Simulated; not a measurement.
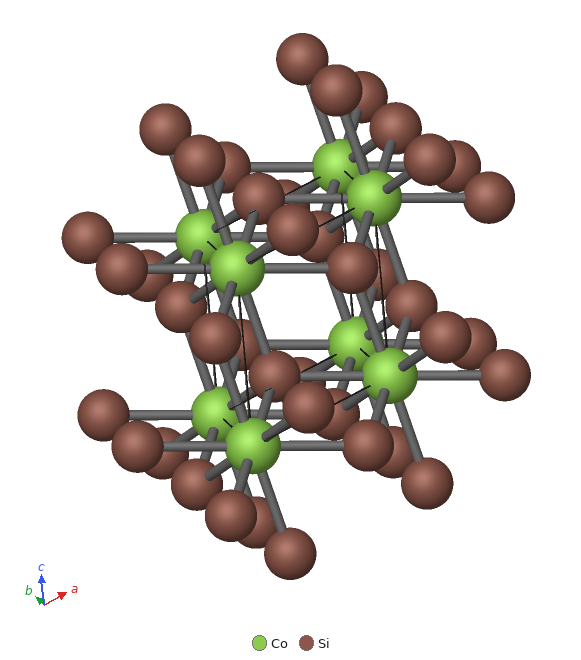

Shown here is a ball-and-stick view of the crystal, taken from a general direction. The parallelepiped is the simulation cell. A few atoms beyond the faces are included.

This input was run:
```yaml
crystal:
  lattice:
    - [0.0, 2.5898476114, 2.7890666584]
    - [2.5898476114, 0.0, 2.7890666584]
    - [2.5898476114, 2.5898476114, 0.0]
  atoms:
    - { symbol: Co, position: [0.0, 0.0, 0.0] }
    - { symbol: Si, position: [0.25, 0.25, 0.25] }
    - { symbol: Si, position: [0.75, 0.75, 0.75] }
basis:
  ecutwfc: 420
kpoints:
  mp_grid: { grid: [16, 16, 16] }
hamiltonian:
  xc: pbesol
scf:
  occupations: { method: gaussian, width: 0.15 }
output:
  forces: true
  stress: true
  eigenvalues: true
```
Run as:
```sh
dft run input.yaml --threads 2 --pin off --max-ram 5120MiB --backend cpu --events-out ev --progress --plain --runs-dir out
```

Setup: DFT PBEsol, scalar-relativistic, plane waves, PAW; wavefunction cutoff 420 eV, a 16×16×16 k-point grid, Gaussian smearing of 0.15 eV, no spin polarisation (a spin-restricted run, not always the ground state).

> Classify it as metallic or gapped, with the value.

No gap: in this calculation bands cross the Fermi level.

> What is the pressure at this volume?

The computed pressure is 0.7 GPa (compressed: it would expand). The stress isn't hydrostatic: its largest component is 3.9 GPa in size.

The structure comes from a structure as deposited in the Crystallography Open Database. The cell was then strained or its atoms displaced on purpose. The program was used for an electronic-structure calculation on it.

The PBEsol single point behind this (3 atoms in its input) took 3 s (wall time) on 2 threads of Intel Xeon 6975P-C (Granite Rapids), with a peak memory of 0.5 GiB. The host was shared, so the time is rough. The program was a development build.
